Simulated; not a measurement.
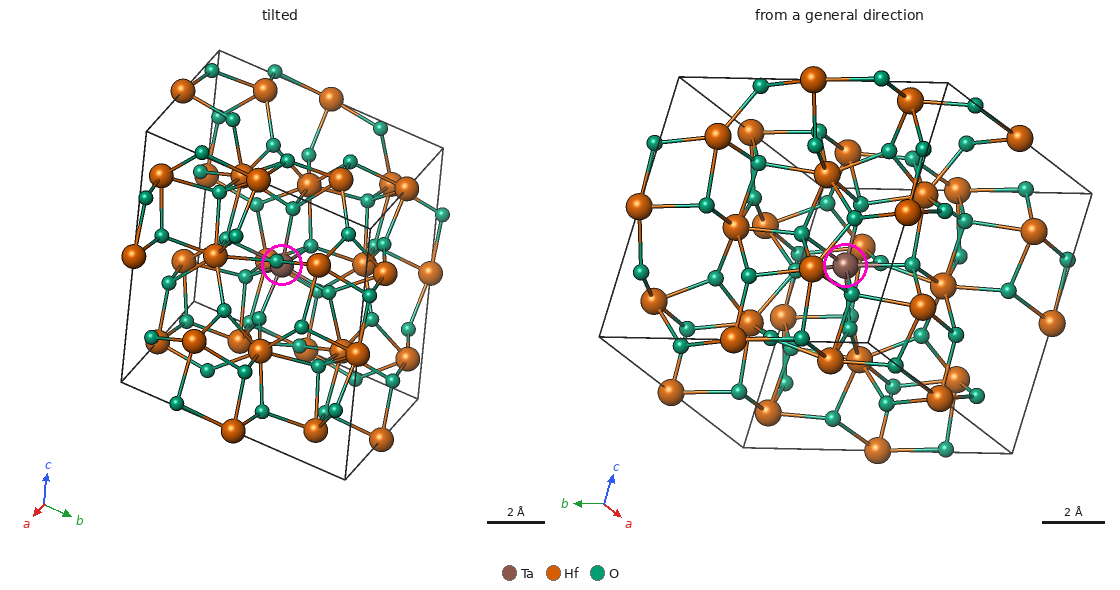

View slightly off an axis and from a general direction, drawn as a ball-and-stick model. The lines enclose the supercell; boundary atoms appear with their images. The host is HfO$_{2}$, in a cell of 48 sites, and the cell carries a charge of +1. A ring marks the defect's site.

Q: Which defect is modelled here, and what are its neighbours?

A: Tantalum on a hafnium site (a substitutional impurity). It is bonded to seven O at about 1.9 to 2.2 Å. Some metal-metal contacts may not be counted.

The atoms were relaxed in the host's cell with DFT PBE, scalar-relativistic, plane waves, PAW.

Timing: the PBE relaxation behind this took 2.6 min (wall time) on 4 threads of Intel Xeon 6975P-C (Granite Rapids). Shared machine; development build.
